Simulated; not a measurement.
**Run report: Mo, geometry relaxation (part 3 of 3)**

The same run, continued: Mo (slab, 16 atoms in the cell); DFT PBE+D3(BJ), scalar-relativistic, plane waves, PAW, no spin polarisation; cutoff 420 eV, 6×6×1 k-mesh, Gaussian smearing of 0.1 eV. The structure derives from an entry of the Crystallography Open Database. The input holds or restrains some coordinates. It belongs to a series of runs on one base structure; here: clean slab, lower half held.

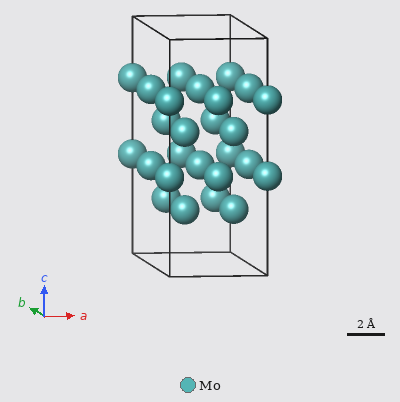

The geometry at step 3 of the log (spheres-only view of the cell of the calculation, with the vacuum cut short, seen slightly off an axis).

**Trajectory as extended XYZ (Å, eV, eV/Å), 5 frames, from step=1 to step=5**
```
16
Lattice="5.4217 0.0000 0.0000 -1.8072 5.1116 0.0000 0.0000 0.0000 23.6402" Properties=species:S:1:pos:R:3:forces:R:3 step=1 energy=-79295.05360
Mo    0.9036    1.2779    8.5000    0.0000   0.0000   0.4879
Mo    0.0000    3.8337    8.5000    0.0000   0.0000   0.4879
Mo    3.6145    1.2779    8.5000    0.0000   0.0000   0.4879
Mo    2.7108    3.8337    8.5000    0.0000   0.0000   0.4879
Mo    1.8072    2.5558   10.7134    0.0000   0.0000  -0.5245
Mo    2.7108    0.0000   10.7134    0.0000   0.0000  -0.5245
Mo   -0.9036    2.5558   10.7134    0.0000   0.0000  -0.5245
Mo    0.0000    0.0000   10.7134    0.0000   0.0000  -0.5245
Mo    2.7108    3.8337   12.9268    0.0000   0.0000   0.5245
Mo    3.6145    1.2779   12.9268    0.0000   0.0000   0.5245
Mo    0.0000    3.8337   12.9268    0.0000   0.0000   0.5245
Mo    0.9036    1.2779   12.9268    0.0000   0.0000   0.5245
Mo    0.0000    0.0000   15.1402    0.0000   0.0000  -0.4879
Mo   -0.9036    2.5558   15.1402    0.0000   0.0000  -0.4879
Mo    2.7108    0.0000   15.1402    0.0000   0.0000  -0.4879
Mo    1.8072    2.5558   15.1402    0.0000   0.0000  -0.4879
16
Lattice="5.4217 0.0000 0.0000 -1.8072 5.1116 0.0000 0.0000 0.0000 23.6402" Properties=species:S:1:pos:R:3:forces:R:3 step=2 energy=-79295.00650 accepted=F
Mo    0.9036    1.2779    8.5000    0.0000   0.0000   0.4286
Mo    0.0000    3.8337    8.5000    0.0000   0.0000   0.4286
Mo    3.6145    1.2779    8.5000    0.0000   0.0000   0.4286
Mo    2.7108    3.8337    8.5000    0.0000   0.0000   0.4286
Mo    1.8072    2.5558   10.7134    0.0000   0.0000  -0.4853
Mo    2.7108    0.0000   10.7134    0.0000   0.0000  -0.4853
Mo   -0.9036    2.5558   10.7134    0.0000   0.0000  -0.4853
Mo    0.0000    0.0000   10.7134    0.0000   0.0000  -0.4853
Mo    2.7108    3.8337   12.9427    0.0000   0.0000  -0.6685
Mo    3.6145    1.2779   12.9427    0.0000   0.0000  -0.6685
Mo    0.0000    3.8337   12.9427    0.0000   0.0000  -0.6685
Mo    0.9036    1.2779   12.9427    0.0000   0.0000  -0.6685
Mo    0.0000    0.0000   15.0015    0.0000   0.0000   0.7255
Mo   -0.9036    2.5558   15.0015    0.0000   0.0000   0.7255
Mo    2.7108    0.0000   15.0015    0.0000   0.0000   0.7255
Mo    1.8072    2.5558   15.0015    0.0000   0.0000   0.7255
16
Lattice="5.4217 0.0000 0.0000 -1.8072 5.1116 0.0000 0.0000 0.0000 23.6402" Properties=species:S:1:pos:R:3:forces:R:3 step=3 energy=-79295.12061
Mo    0.9036    1.2779    8.5000    0.0000   0.0000   0.4645
Mo    0.0000    3.8337    8.5000    0.0000   0.0000   0.4645
Mo    3.6145    1.2779    8.5000    0.0000   0.0000   0.4645
Mo    2.7108    3.8337    8.5000    0.0000   0.0000   0.4645
Mo    1.8072    2.5558   10.7134    0.0000   0.0000  -0.4331
Mo    2.7108    0.0000   10.7134    0.0000   0.0000  -0.4331
Mo   -0.9036    2.5558   10.7134    0.0000   0.0000  -0.4331
Mo    0.0000    0.0000   10.7134    0.0000   0.0000  -0.4331
Mo    2.7108    3.8337   12.9450    0.0000   0.0000  -0.1494
Mo    3.6145    1.2779   12.9450    0.0000   0.0000  -0.1494
Mo    0.0000    3.8337   12.9450    0.0000   0.0000  -0.1494
Mo    0.9036    1.2779   12.9450    0.0000   0.0000  -0.1494
Mo    0.0000    0.0000   15.0727    0.0000   0.0000   0.1180
Mo   -0.9036    2.5558   15.0727    0.0000   0.0000   0.1180
Mo    2.7108    0.0000   15.0727    0.0000   0.0000   0.1180
Mo    1.8072    2.5558   15.0727    0.0000   0.0000   0.1180
16
Lattice="5.4217 0.0000 0.0000 -1.8072 5.1116 0.0000 0.0000 0.0000 23.6402" Properties=species:S:1:pos:R:3:forces:R:3 step=4 energy=-79295.12462
Mo    0.9036    1.2779    8.5000    0.0000   0.0000   0.4646
Mo    0.0000    3.8337    8.5000    0.0000   0.0000   0.4646
Mo    3.6145    1.2779    8.5000    0.0000   0.0000   0.4646
Mo    2.7108    3.8337    8.5000    0.0000   0.0000   0.4646
Mo    1.8072    2.5558   10.7134    0.0000   0.0000  -0.4773
Mo    2.7108    0.0000   10.7134    0.0000   0.0000  -0.4773
Mo   -0.9036    2.5558   10.7134    0.0000   0.0000  -0.4773
Mo    0.0000    0.0000   10.7134    0.0000   0.0000  -0.4773
Mo    2.7108    3.8337   12.9374    0.0000   0.0000   0.0077
Mo    3.6145    1.2779   12.9374    0.0000   0.0000   0.0077
Mo    0.0000    3.8337   12.9374    0.0000   0.0000   0.0077
Mo    0.9036    1.2779   12.9374    0.0000   0.0000   0.0077
Mo    0.0000    0.0000   15.0803    0.0000   0.0000   0.0046
Mo   -0.9036    2.5558   15.0803    0.0000   0.0000   0.0046
Mo    2.7108    0.0000   15.0803    0.0000   0.0000   0.0046
Mo    1.8072    2.5558   15.0803    0.0000   0.0000   0.0046
16
Lattice="5.4217 0.0000 0.0000 -1.8072 5.1116 0.0000 0.0000 0.0000 23.6402" Properties=species:S:1:pos:R:3:forces:R:3 step=5 energy=-79295.12462
Mo    0.9036    1.2779    8.5000    0.0000   0.0000   0.4647
Mo    0.0000    3.8337    8.5000    0.0000   0.0000   0.4647
Mo    3.6145    1.2779    8.5000    0.0000   0.0000   0.4647
Mo    2.7108    3.8337    8.5000    0.0000   0.0000   0.4647
Mo    1.8072    2.5558   10.7134    0.0000   0.0000  -0.4774
Mo    2.7108    0.0000   10.7134    0.0000   0.0000  -0.4774
Mo   -0.9036    2.5558   10.7134    0.0000   0.0000  -0.4774
Mo    0.0000    0.0000   10.7134    0.0000   0.0000  -0.4774
Mo    2.7108    3.8337   12.9374    0.0000   0.0000   0.0079
Mo    3.6145    1.2779   12.9374    0.0000   0.0000   0.0079
Mo    0.0000    3.8337   12.9374    0.0000   0.0000   0.0079
Mo    0.9036    1.2779   12.9374    0.0000   0.0000   0.0079
Mo    0.0000    0.0000   15.0803    0.0000   0.0000   0.0047
Mo   -0.9036    2.5558   15.0803    0.0000   0.0000   0.0047
Mo    2.7108    0.0000   15.0803    0.0000   0.0000   0.0047
Mo    1.8072    2.5558   15.0803    0.0000   0.0000   0.0047
```

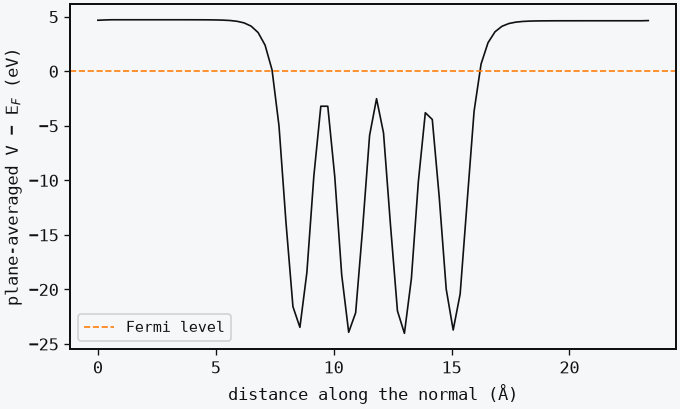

Plane average of the electrostatic potential energy of an electron across the cell, from the Fermi level. The vacuum level lies 4.63 eV above the Fermi level on the upper side and 4.72 eV on the lower.

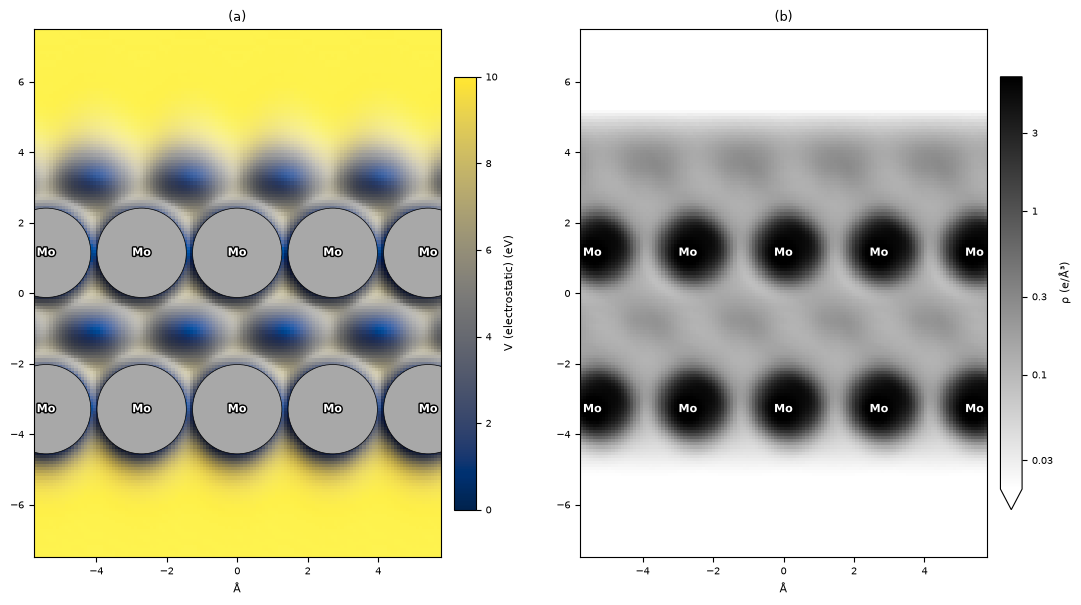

(a) electrostatic potential (local pseudopotential plus Hartree) felt by an electron; (b) valence pseudo-density on the (100) plane of the calculation cell, a cut from vacuum to vacuum. Grey discs, where drawn, cover atomic cores. The section cuts through Mo sites. Mo–Mo (2.71 Å): the density is about 0.39 e/Å³ at the midpoint. The density dies away to nearly zero in the vacuum. The fields are those of the smooth PAW valence density.

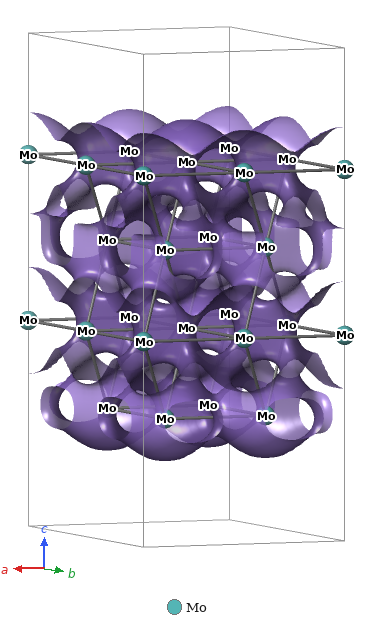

Isosurface of the valence pseudo-density at 0.3 e/Å³ (purple), seen at an oblique angle. Sticks mark near contacts. At this value the density is joined into sheets; it holds about 90 % of the electrons treated as valence (semicore included). On the grid the lowest density along these lines, outside the cores, is 0.44 e/Å³ (Mo–Mo, 2.65 Å) and 0.39 e/Å³ (Mo–Mo, 2.71 Å).

The run was set up as follows.

**Input file**
```yaml
crystal:
  lattice:
    - [5.421694613, 0.0, 0.0]
    - [-1.8072315377, 5.1116227018, 0.0]
    - [0.0, 0.0, 23.6401926715]
  atoms:
    - { symbol: Mo, position: [0.25, 0.25, 0.3595571372] }
    - { symbol: Mo, position: [0.25, 0.75, 0.3595571372] }
    - { symbol: Mo, position: [0.75, 0.25, 0.3595571372] }
    - { symbol: Mo, position: [0.75, 0.75, 0.3595571372] }
    - { symbol: Mo, position: [0.5, 0.5, 0.4531857124] }
    - { symbol: Mo, position: [0.5, 0.0, 0.4531857124] }
    - { symbol: Mo, position: [0.0, 0.5, 0.4531857124] }
    - { symbol: Mo, position: [0.0, 0.0, 0.4531857124] }
    - { symbol: Mo, position: [0.75, 0.75, 0.5468142876] }
    - { symbol: Mo, position: [0.75, 0.25, 0.5468142876] }
    - { symbol: Mo, position: [0.25, 0.75, 0.5468142876] }
    - { symbol: Mo, position: [0.25, 0.25, 0.5468142876] }
    - { symbol: Mo, position: [0.0, 0.0, 0.6404428628] }
    - { symbol: Mo, position: [0.0, 0.5, 0.6404428628] }
    - { symbol: Mo, position: [0.5, 0.0, 0.6404428628] }
    - { symbol: Mo, position: [0.5, 0.5, 0.6404428628] }
basis:
  ecutwfc: 420
kpoints:
  mp_grid: { grid: [6, 6, 1] }
hamiltonian:
  xc: pbe
  dispersion: d3bj
scf:
  occupations: { method: gaussian, width: 0.1 }
output:
  forces: true
  eigenvalues: true
  write_density: true
  write_potential: true
  elf: true
  volumetric_format: npy
relax:
  adjacent_minimum: "off"
  f_tol: 0.03
  max_steps: 70
  constraints: [{ sites: [0, 1, 2, 3, 4, 5, 6, 7] }]
efield:
  axis: 3
  dipole_correction: true
  ramp_width: 0.04
```

Run as:
```bash
dft run input.yaml --threads 2 --pin off --max-ram 5120MiB --backend cpu --events-out ev --progress --plain --runs-dir out
```

**Key numbers**

| quantity | value |
| --- | --- |
| outcome | converged under the restraints of the input |
| electrons treated | 224 |
| free energy | −79295.1246 eV |
| work function, top face | 4.63 eV |
| work function, bottom face | 4.72 eV |
| Fermi energy | 5.270 eV |
| gap on the k-point mesh | none (metallic) |
| final volume | 655.16 Å³ |
| work function (upper face) | 4.63 eV |
| largest force (length of the vector) at the end, held atoms and coordinates included | 0.477 eV/Å |
| hardware | 2 threads of Intel Xeon @ 2.50GHz (Skylake/Cascade Lake), 192 GiB of memory available, shared host |
| wall time | 5.2 min (CPU time 10 min) |
| peak memory | 1.7 GiB |

Warnings of the run: the exchange-correlation potential is rough where the density is thin.
